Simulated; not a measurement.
System: SiC, space group F-43m (No. 216).

The given structure:
```yaml
crystal:
  lattice:
    - [0.00000, 2.17400, 2.17400]
    - [2.17400, 0.00000, 2.17400]
    - [2.17400, 2.17400, 0.00000]
  atoms:
    - { symbol: Si, position: [0.00000, 0.00000, 0.00000] }
    - { symbol: C, position: [0.75000, 0.75000, 0.75000] }
```

Method: deformation of a crystal at fixed volume, lengths along the axis scaled against those across it, fractional coordinates fixed, by plane-wave density functional theory with PAW datasets, free energies less that of the undisturbed cell, pressure positive in compression; scalar-relativistic. Level: LDA, no spin polarisation.

- wave cutoff: 420 eV
- k mesh: 12×12×12
- occupations: Gaussian
- smearing width: 0.05 eV
- k shift: (0, 0, 0) (mesh steps)
- start: as given
- path: trigonal
- axis direction: (0.5774, 0.5774, 0.5774) (Cartesian unit vector)

Describe the result: the energy change, pressure and gap on the k mesh against relative axial ratio. The relative axial ratio takes the values 0.50, 0.60, 0.71, 0.85, 0.93, 1.00, 1.08, 1.20, 1.41, 1.70, 2.00.

The energy change is 7891 meV/atom at relative axial ratio 0.50 and 2857 meV/atom at 2.00; the lowest computed point is at relative axial ratio 1.00 (0 meV/atom), in a single well. The pressure goes from 184 GPa at relative axial ratio 0.50 to 66 GPa at 2.00, not monotonically, with a low of −3 GPa at 1.00, and changes sign near 0.92 and 1.10. The gap on the k mesh is closed at 5 of the 11 points and is largest, 1.312 eV, at 1.00.

```
axial ratio relative to the start  energy change (meV/atom)  pressure (GPa)  gap on the k mesh (eV)
                             0.50                      7891             184                   0.000
                             0.60                      3944              97                   0.000
                             0.71                      1643              41                   0.112
                             0.85                       336               6                   0.640
                             0.93                        64              -1                   1.011
                             1.00                         0              -3                   1.312
                             1.08                        66              -1                   1.048
                             1.20                       354               6                   0.413
                             1.41                      1133              26                   0.000
                             1.70                      2108              50                   0.000
                             2.00                      2857              66                   0.000
```

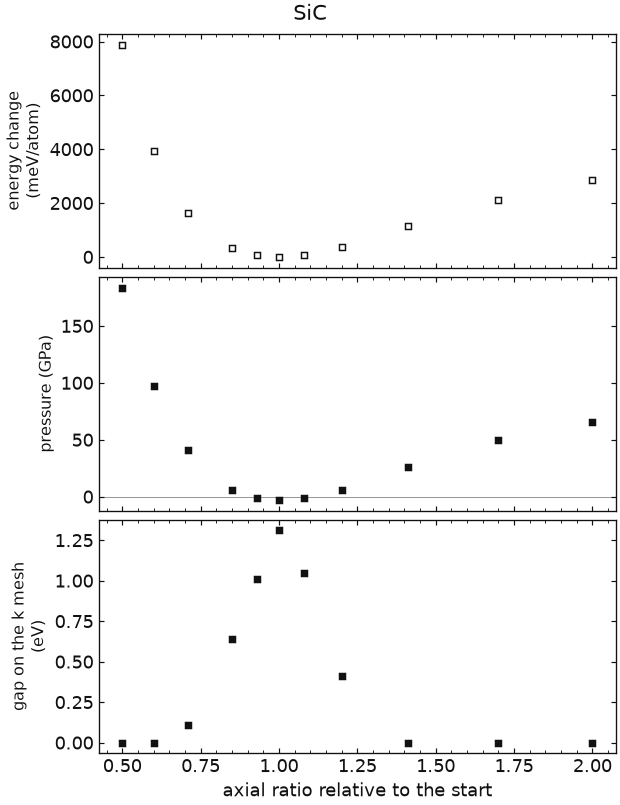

Note: atoms far too close at some points of the scan; gap closes along the scan on a mesh chosen for the insulator; reference crystal is not relaxed.

Run times: 11 of the runs behind this (LDA single point; inputs of 2 atoms) needed 1.5 to 4.6 s of wall time each (median 3 s), on one thread (processor not recorded). Launch command: `dft run input.yaml --threads 1 --pin off --max-ram 1228MiB --backend cpu --events-out ev --progress --plain --runs-dir out`. The program was a development build.
